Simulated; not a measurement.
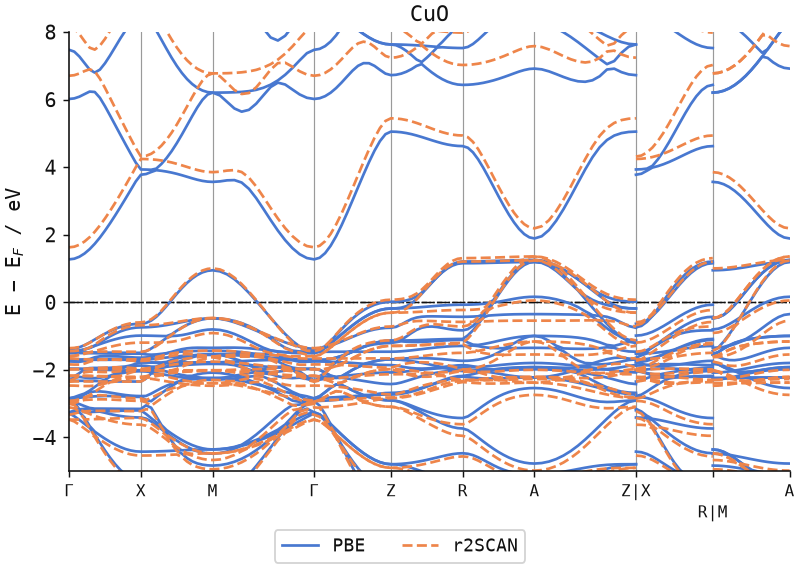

Band structures of CuO, space group P4/mmm (No. 123), 6 atoms in the cell (a = 4.161 Å, c = 3.888 Å (tetragonal axes)), by two methods on the same cell. Each is counted from its own Fermi level.

Question: How do the methods compare?

Answer: Both give a metal. Levels within 1 eV of the Fermi level differ by 0.08 eV on average and by 0.19 eV at most (between R and A). Filled levels 1 to 5 eV under it lie 0.16 eV higher on average in PBE than in r2SCAN.

Settings. PBE: PseudoDojo standard (PBE files), no spin polarisation, no spin-orbit coupling, 7×7×7 k mesh, 1252 eV cutoff, Fermi-Dirac smearing of 0.05 eV. r2SCAN: built-in PAW, no spin polarisation, no spin-orbit coupling, 7×7×7 k mesh, 500 eV cutoff, Fermi-Dirac smearing of 0.05 eV.

The cell is at −5 GPa in r2SCAN and 2 GPa in PBE. An odd number of electrons without spin polarisation forces a metal; a magnetic or distorted state may lie lower. The run has no spin polarisation, though such a crystal can be magnetic. Semilocal functionals often make such compounds metallic where correlation or magnetic order opens a gap, which also shifts bond lengths. The usual form of CuO is monoclinic. r2SCAN: the PAW data sets were made with another functional.

Wall-clock times with 6 atoms in the input: r2SCAN band structure, 21 s; PBE band structure, 38 s. They ran on 2 threads of Arm Neoverse V1. Launch command: `dft run input.yaml --threads 2 --pin off --max-ram 5632MiB --backend cpu --events-out ev --progress --plain --runs-dir out`. The times give a sense of scale, and aren't a controlled comparison. The hosts were shared with other jobs. The program was a development build.
